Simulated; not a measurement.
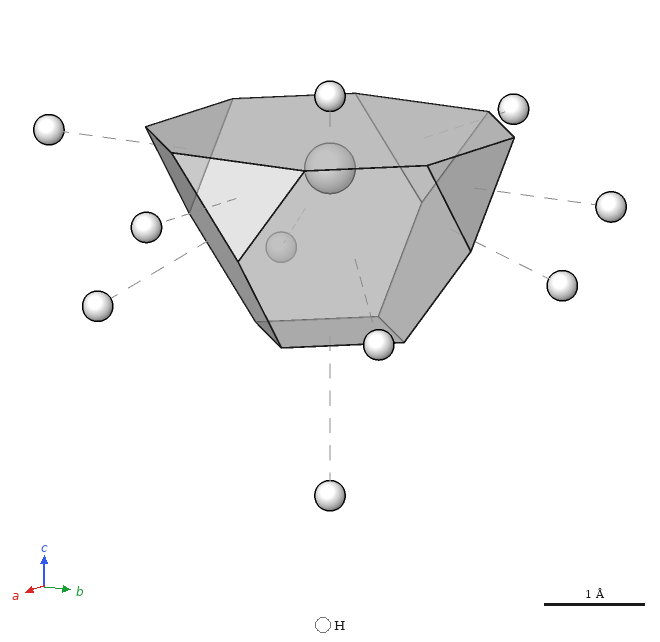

Voronoi–Dirichlet polyhedron, computed geometrically; every face belongs to one neighbour and no atomic radii are used. Central atom: H (4e) in H; faces take the colour of the neighbour behind them. The structure is a calculation's input; it may be strained or unrelaxed.

H, space group I4/mmm (No. 139), a = 3.383 Å, b = 3.383 Å, c = 4.117 Å, α = 90.00°, β = 90.00°, γ = 90.00°

```tsv
site	Wyckoff	x	y	z
H	4e	0.0000	0.0000	0.9099
```

> What is the volume of this Voronoi cell?

11.8 Å³, equal to the mean volume per atom.

> Which neighbours share a face with the central atom?

10 H (100 % of the solid angle).

> How many faces does the cell have, and of which kinds?

10 faces, index ⟨4,1,0,4,0,1⟩.

Run time: the r2SCAN single point behind this (2 atoms in its input) needed 2.1 s on one thread (processor not recorded). The program was a development build.
